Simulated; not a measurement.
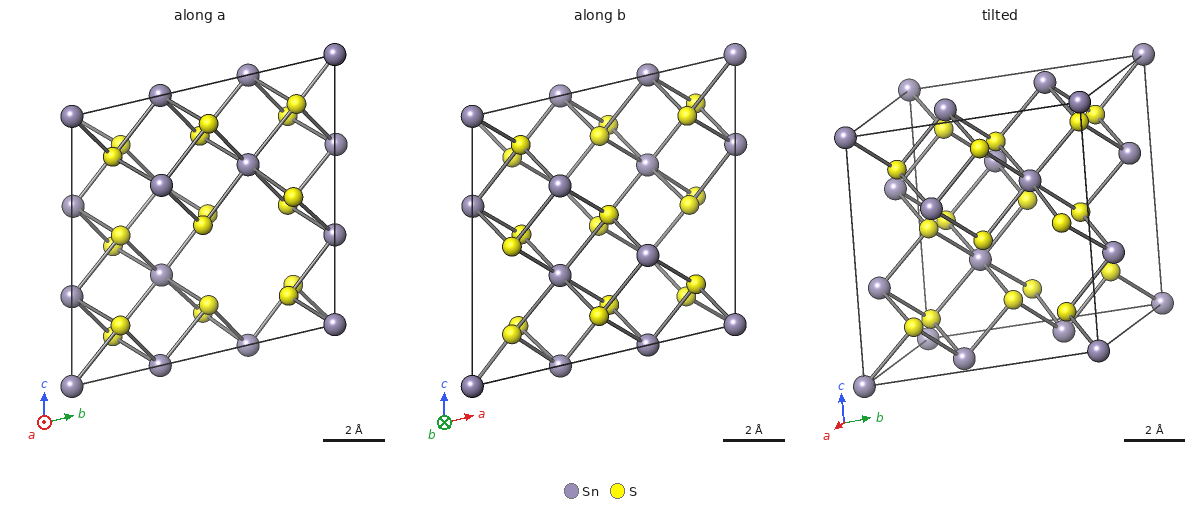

Ball-and-stick representation of a periodic structure, projected along the a axis, along the b axis and slightly off an axis. The edges of the simulation cell are marked.

Connected in the drawing: S–Sn up to 3.17 Å (cut-off distances).

The composition is Sn₄S₉.

> What is the coordination of Sn?

Each Sn has six S in an octahedral arrangement at about 2.5 to 2.6 Å.

> Does the bonding give isolated units, chains, sheets or a framework?

The bonds build Sn4S9 layers parallel to (111).

Provenance: a structure listed in the Materials Project, repeated into a supercell with a point defect put in. The atoms were relaxed in a fixed cell with DFT PBE, scalar-relativistic, plane waves, PAW.

Time and hardware: a run of the PBE relaxation behind this (26 atoms in its input) took 41 s (wall time) on 4 threads of Intel Xeon 6975P-C (Granite Rapids), with a peak memory of 2.3 GiB. The host was shared with other jobs. The program was a development build.
